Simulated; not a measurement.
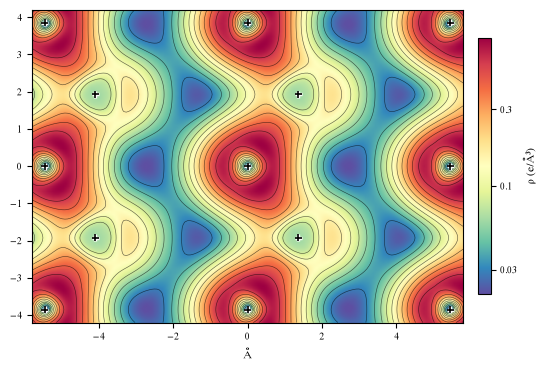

The valence charge density (pseudo) on a plane through atoms (crosses mark nuclei in the plane).

Computed with Kohn-Sham DFT of a periodic cell, LDA, built-in PAW.

Candidates:
A. CdTe, a = 6.41 Å, b = 6.41 Å, c = 6.41 Å, α = 90.00°, β = 90.00°, γ = 90.00°. Space group F-43m.
B. AlP, a = 5.45 Å, b = 5.45 Å, c = 5.45 Å, α = 90.00°, β = 90.00°, γ = 90.00°. Space group F-43m.

Which system is this?

Candidate B: AlP on the (011) plane of the conventional cell, which holds P and Al. Al–P (2.36 Å): ρ is about 0.52 e/Å³ halfway.

Run times: of two timed runs behind this (LDA single point), the shorter took 1.7 s of wall time and the longer 2.6 s, on one thread of Intel Xeon at 2.3 GHz. Shared hosts; development build.
